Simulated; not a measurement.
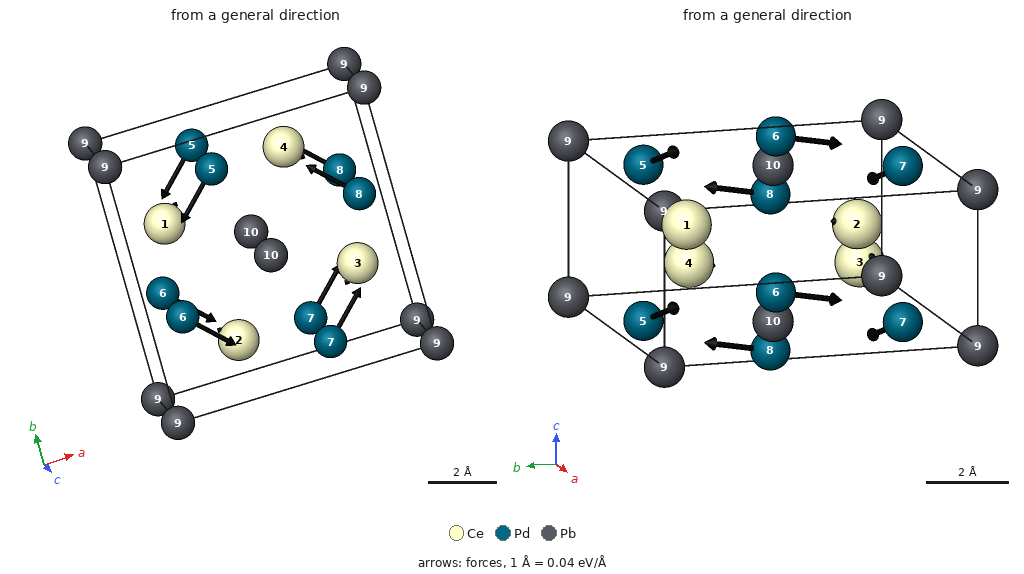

View from two general directions, drawn as a spheres-only model. The simulation cell is drawn as a box. The arrows are the computed forces on the atoms.

System: Ce₂Pd₂Pb. Run with an electronic-structure code, DFT, PAW plane waves, r2SCAN and these settings: plane waves to 500 eV, the zone sampled with 3×3×6 points, Fermi-Dirac smearing of 0.1 eV, no spin polarisation (a spin-restricted run, not always the ground state).

> Are the atoms in equilibrium?

No. The atoms still feel forces of up to about 0.055 eV/Å, above a usual threshold of 0.01 to 0.03 eV/Å.

> Find the atom with the largest force.

All Pd atoms, about 0.055 eV/Å.

Note that this is a structure as deposited in the Crystallography Open Database, scaled to 103.8 % of the listed volume, and that it hasn't been relaxed. It went into a calculation with the program.

Run time: the run behind this (10 atoms in its input) took 3.4 min of wall time on one thread (processor not recorded). The program was a development build.
